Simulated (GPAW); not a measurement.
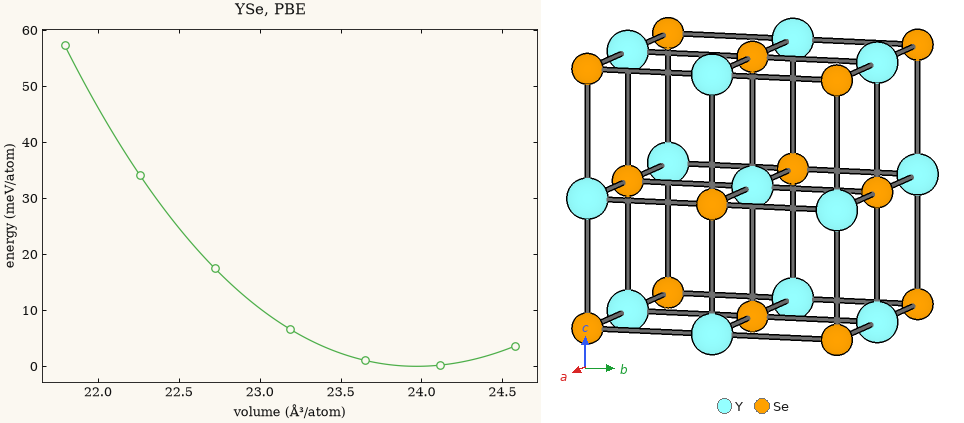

The picture above shows the energy against volume for YSe, space group Fm-3m (No. 225). The conventional cell is drawn beside the plot.

Structure:
```
Y Se
1.0
     0.00000    2.85150    2.85150
     2.85150    0.00000    2.85150
     2.85150    2.85150    0.00000
Y Se
1 1
Direct
  0.50000 0.50000 0.50000
  0.00000 0.00000 0.00000
```

How it was computed, with GPAW 26.7.0: PAW DFT in plane waves, on a grid or in atomic orbitals, no spin polarisation; energies at scaled volumes of the given cell, shape and fractions fixed, counted from the fit's minimum, third-order Birch-Murnaghan fit. Level: PBE.

k mesh 8×8×8; occupations Fermi–Dirac; smearing width 0.05 eV; potentials GPAW PAW data sets (gpaw data 1.2.1); wave cutoff 600 eV; program settings basis pw.

This calculation gives: equilibrium volume 23.97 Å³/atom and bulk modulus 78.5 GPa.

Now Se is replaced by As on all its sites, which gives YAs in the same structure. Predict the effect.

The equilibrium volume rises from 23.97 to 24.67 Å³/atom (+2.9 %) and the bulk modulus falls from 78.5 to 76.3 GPa (−2.8 %).

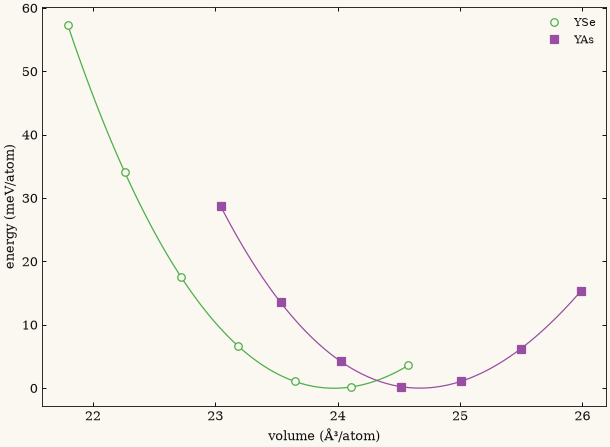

The two results together.

V0 and the bulk modulus come from third-order Birch–Murnaghan fits.

Cost: of two timed runs behind this (PBE equation of state; inputs of 2 atoms), the shorter needed 89 s of wall time and the longer 2 min, on one thread of Arm Neoverse V1 or Arm Neoverse V2. The hosts were shared, so the times are rough.
